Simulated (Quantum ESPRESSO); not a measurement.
## Sb: 7 runs along one coordinate

System: Sb (1 atom in the cell).
Method: Kohn-Sham DFT of a periodic cell, PBE, SSSP 1.3 efficiency PBE, no spin polarisation (Quantum ESPRESSO 7.5).

The 7 runs differ only in the geometry, by an even scaling of the cell at fixed fractional positions. The structure derives from a Materials Project entry.

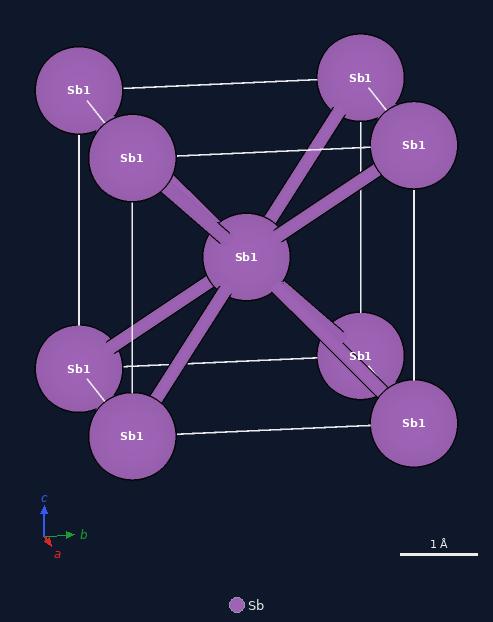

Figure 1. The structure of run 4 (ball-and-stick view of the cell 2 times as large as that of the calculation, set on its symmetry axes, seen slightly off an axis; atoms are numbered from 1 in the order of the input). An atom can appear more than once, as a periodic image.

**The input of run 4**
```
&CONTROL
  calculation = 'scf'
  prefix = 'pwscf'
  outdir = './tmp'
  pseudo_dir = './pseudo'
  tprnfor = .true.
  tstress = .true.
  disk_io = 'low'
/
&SYSTEM
  ibrav = 0
  nat = 1
  ntyp = 1
  ecutwfc = 55
  ecutrho = 440
  nbnd = 13
  occupations = 'smearing'
  smearing = 'fd'
  degauss = 0.00367493
/
&ELECTRONS
  conv_thr = 2d-10
  electron_maxstep = 120
  mixing_beta = 0.5
/
ATOMIC_SPECIES
Sb   121.7600 sb_pbe_v1.4.uspp.F.UPF
CELL_PARAMETERS angstrom
  -1.8713408863    1.8713408863    1.8713408863
   1.8713408863   -1.8713408863    1.8713408863
   1.8713408863    1.8713408863   -1.8713408863
ATOMIC_POSITIONS crystal
Sb     0.0000000000    0.0000000000    0.0000000000
K_POINTS automatic
10 10 10 0 0 0
```

**File pp_density.in of run 4**
```
&INPUTPP
  prefix = 'pwscf'
  outdir = './tmp'
  filplot = 'density.dat'
  plot_num = 0
/
&PLOT
  nfile = 1
  filepp(1) = 'density.dat'
  iflag = 3
  output_format = 6
  fileout = 'density.cube'
/
```

**File pp_potential.in of run 4**
```
&INPUTPP
  prefix = 'pwscf'
  outdir = './tmp'
  filplot = 'potential.dat'
  plot_num = 11
/
&PLOT
  nfile = 1
  filepp(1) = 'potential.dat'
  iflag = 3
  output_format = 6
  fileout = 'potential.cube'
/
```

Command:
```bash
OMP_NUM_THREADS=1 pw.x -in pw.in > pw.out
OMP_NUM_THREADS=1 pp.x -in pp_density.in > pp_density.out
OMP_NUM_THREADS=1 pp.x -in pp_potential.in > pp_potential.out
```

Run 5 has the same physical settings and fractional positions; its lattice vectors (Å) are:
```
  -1.883734    1.883734    1.883734
   1.883734   -1.883734    1.883734
   1.883734    1.883734   -1.883734
```

**Results, with one run withheld**

```csv
run,volume per atom (Å³),"free energy per atom, from the lowest run given (meV)",pressure (GPa)
1,24.640,69.01,8.41
2,25.165,44.59,6.54
3,25.689,26.01,4.83
4,26.213,12.74,3.29
5,26.737,?,?
6,27.262,0.17,0.63
7,27.786,0.00,−0.51
```

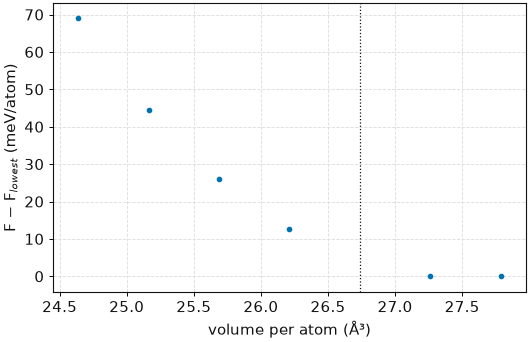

Figure 2. Free energy per atom of the runs given; the dotted line marks run 5.

Fit the runs given and predict run 5.

A cubic polynomial in V^(−2/3) (the Birch–Murnaghan form), fitted to the 6 runs given, misses them by at most 0.02 meV per atom. With x = V^(−2/3) − 0.11369 Å⁻², it reads F = 15.494 + 7857.7 x + 9.7214e+05 x² + 1.1055e+05 x³ (meV per atom). At run 5 it gives 4.28 meV per atom, and the run itself gives 4.28. The slope of the fit gives a pressure −dF/dV of 1.90 GPa there, and the run prints 1.89 GPa. The fit has its minimum at 27.543 Å³ per atom, where V d²F/dV² gives 60.3 GPa: the bulk modulus at this level, since symmetry fixes the shape and the positions.

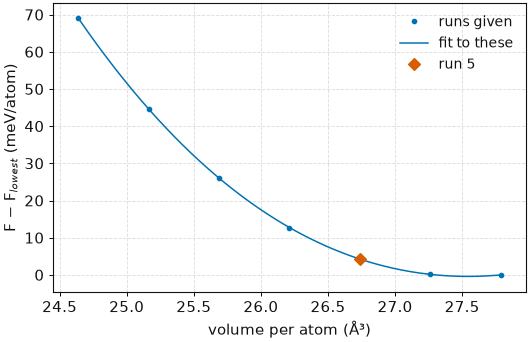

Figure 3. The fit and the withheld run.

**Some lines of the output (run 5)**
```
[...]
     unit-cell volume          =     180.4328 (a.u.)^3
     number of k points=    47  Fermi-Dirac smearing, width (Ry)=  0.0037
     total energy              =    -184.73831951 Ry
     total energy              =    -184.93309996 Ry
     total energy              =    -184.93396238 Ry
     total energy              =    -184.93406070 Ry
     total energy              =    -184.93406513 Ry
     total energy              =    -184.93406522 Ry
     total energy              =    -184.93406523 Ry
     the Fermi energy is    11.8782 ev
!    total energy              =    -184.93406523 Ry
     The total energy is F=E-TS. E is the sum of the following terms:
     Computing stress (Cartesian axis) and pressure
          total   stress  (Ry/bohr**3)                   (kbar)     P=       18.92
```

Timing: 6 timed runs behind this (PBE single point) took 8.8 to 10 s of wall time each (median 9.1 s), on one thread of Intel Xeon Platinum 8488C (Sapphire Rapids). The hosts were shared with other jobs.
